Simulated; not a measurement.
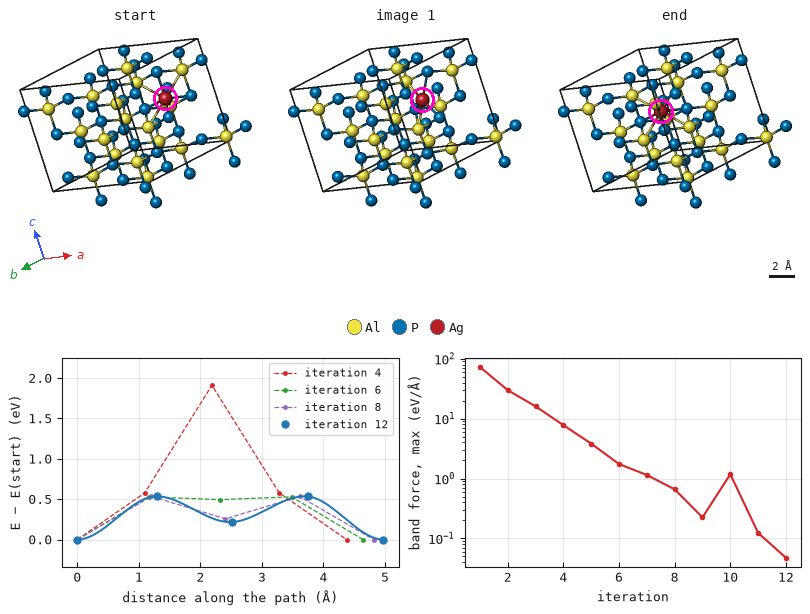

A search for the minimum-energy path of a defect cell of composition Al16AgP16 (cell charge +1) (33 atoms in the cell) by the nudged elastic band. Images are numbered from 0 (start) to 4 (end). The plot follows the band through its iterations. Style: ball-and-stick. Shown: the simulation cell (origin moved), from a free direction. The moving atom is ringed, with any periodic copies. Bonds to atoms that aren't drawn are left out.

Theory: DFT PBEsol, scalar-relativistic, plane waves, PAW. Run with plane-wave cutoff 420 eV; k-point mesh 2 × 2 × 2; Gaussian smearing 0.02 eV; 3 movable images; climbing image.

How did the profile develop, and is the result final?

Answer. The run is converged, with reservations. The band converged in 12 iterations. The largest component of the band force went from 73 to 0.047 eV/Å. The climbing image converged on the top of the path. Its curvatures weren't checked. The first iteration put the highest image at 21.92 eV. The two ends have the same energy, and the highest point, image 1, lies 0.54 eV above the start. The profile has 2 maxima (images 1, 3) with a dip at image 2 (+0.22 eV), so the process runs in steps.

Limits of the set-up: the cell is charged, on a uniform background, and energies carry no finite-size correction.

A run of the PBEsol path search behind this (33 atoms in its input) took 6.6 min (wall time) on 4 threads of Arm Neoverse V2, with a peak memory of 2.5 GiB. Launch command: `dft run input.yaml --threads 4 --pin off --max-ram 8192MiB --backend cpu --events-out ev --progress --plain --runs-dir out`. The host was shared, and the program was a development build.
